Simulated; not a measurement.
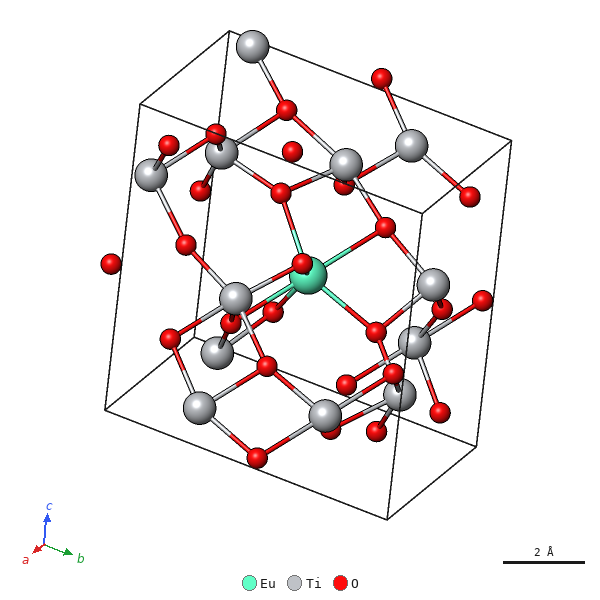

Drawn in the ball-and-stick manner and seen slightly off an axis. Lines trace the edges of the supercell. The host is TiO₂, in a cell of 30 sites, and the cell carries a charge of -2.

> What imperfection does the supercell contain?

Europium on a titanium site (a substitutional impurity). It is bonded to six O at about 2.2 to 2.4 Å. Not all metal-metal contacts are counted.

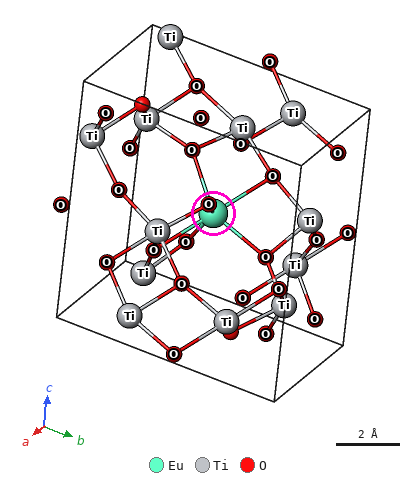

The same cell with a ring at the defect's site.

The atoms were relaxed in the host's cell with DFT PBE+U, scalar-relativistic, plane waves, PAW.

Run time: the PBE+U relaxation behind this (30 atoms in its input) took 9.7 min (wall time) on 8 threads of Arm Neoverse V1, with a peak memory of 3 GiB. The machine was shared with other jobs. The program was a development build.
